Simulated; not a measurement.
Take the following structure.

```yaml
crystal:
  lattice:
    - [3.19168, 0.00000, 0.00000]
    - [0.00000, 6.25382, 0.00000]
    - [0.00000, 0.00000, 5.28969]
  atoms:
    - { symbol: Ce, position: [0.00000, 0.09685, 0.25000] }
    - { symbol: Ce, position: [0.50000, 0.40315, 0.75000] }
    - { symbol: Ce, position: [0.50000, 0.59685, 0.25000] }
    - { symbol: Ce, position: [0.00000, 0.90315, 0.75000] }
```

Summarise the structure in words.

Answer. The element is cerium. Space group: Cmcm (No. 63). Lattice: base-centred orthorhombic. The cell holds four atoms. Ce is coordinated by four Ce at 2.91 to 3.19 Å. The contacts within bonding distance build Ce layers parallel to (010).

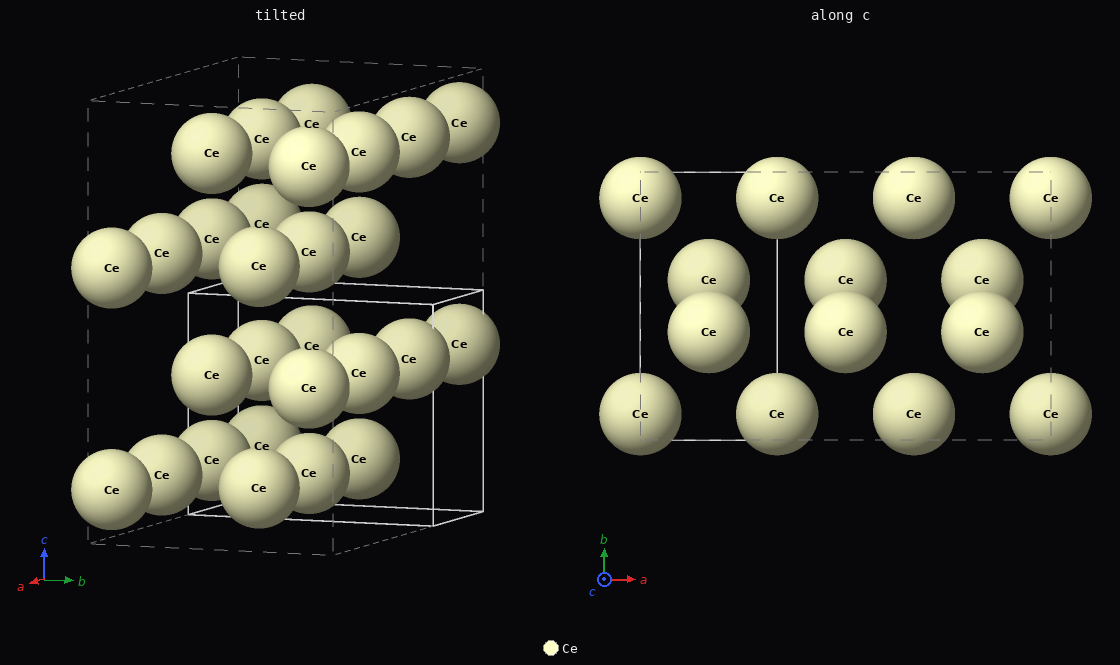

View slightly off an axis and along the c axis, drawn as a spheres-only model. Solid lines give the conventional unit cell, repeated here 3×1×2 times.

The cell started as a structure listed in the Materials Project. The cell was then strained or its atoms displaced on purpose. A calculation with the program used it as input.

The run behind this (2 atoms in its input) took 1.8 min on one thread (processor not recorded). The program was a development build.
